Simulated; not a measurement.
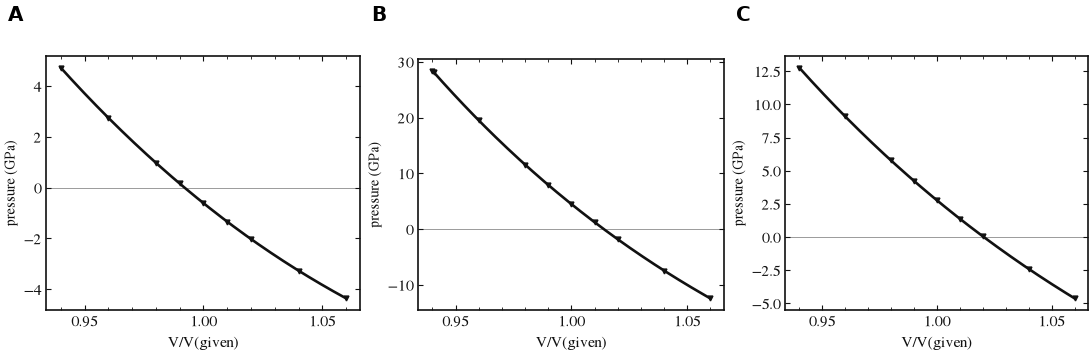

Each panel shows the pressure against V/V(given) for one of these solids: Al, Fm-3m (No. 225), 16.6 Å³/atom; BAs, F-43m (No. 216), 13.6 Å³/atom; Ru, P6_3/mmc (No. 194), 13.6 Å³/atom.

Calculation: periodic Kohn-Sham DFT of a crystal at fixed atoms, scaled to the stated factor times the given cell; pressure positive in compression, energy less spherical unpolarised free atoms. Level: PBE.

Which panel belongs to which solid?

A is Al (pressure from −4.357 GPa to 4.726 GPa); B is Ru (pressure from −12.4 GPa to 28.4 GPa); C is BAs (pressure from −4.6 GPa to 12.8 GPa).

For Ru, limits of the calculation: field gradient without spin-orbit coupling on heavy atoms; no gap: field gradients move with the k mesh; shape and atomic fractions are frozen while scaling, which makes layered, chain and framework solids too stiff.

Cost: 28 timed runs behind this needed 0.91 to 21 s of wall time each (median 4.1 s), on one thread of Arm Neoverse V2 or Intel Xeon Platinum 8488C (Sapphire Rapids). The hosts were shared, so the times are rough. The program was a development build.
